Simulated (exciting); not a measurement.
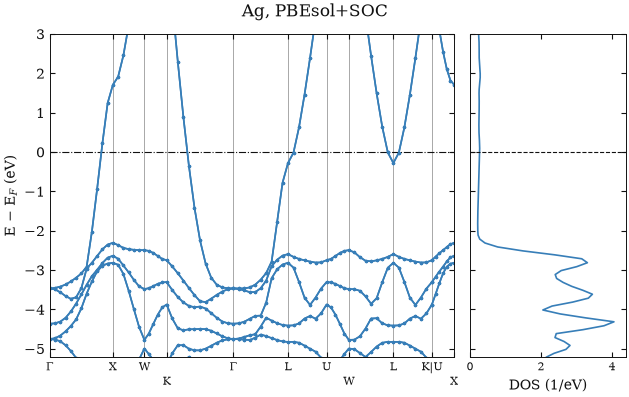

Write a caption that states what the plot shows.

Band structure and density of states of fcc Ag, space group Fm-3m (No. 225), 1 atom in the primitive cell (cubic a = 4.085 Å). exciting; PBEsol, all-electron LAPW+lo, shipped species files, valence relativity iora*, spin-orbit coupling, no magnetisation, 8×8×8 k mesh, Fermi-Dirac smearing of 0.05 eV. Energies are counted from the Fermi level.

A metal: 2 spinor bands cross the Fermi level along this path (the two partners of a degenerate pair count as two). Bands cross the Fermi level on Γ–X, K–Γ, L–U, W–L and L–K, and not on X–W, W–K, Γ–L, U–W and U–X. The density of states at the Fermi level is about 0.27 per eV and cell (mean within 0.25 eV).

The k mesh is thin for a metal, so its Fermi level is uncertain by some hundredths of an eV. The k mesh is thin for a density of states, so fine features aren't converged. Bands are joined in order of energy, so crossings between the computed points show as kinks or gaps.

Run time: the PBEsol band structure with spin-orbit coupling behind this needed 58 s of wall time on one thread of Arm Neoverse V1. Launch command: `OMP_NUM_THREADS=1 exciting_smp`. The host was shared with other jobs, which can slow a run.
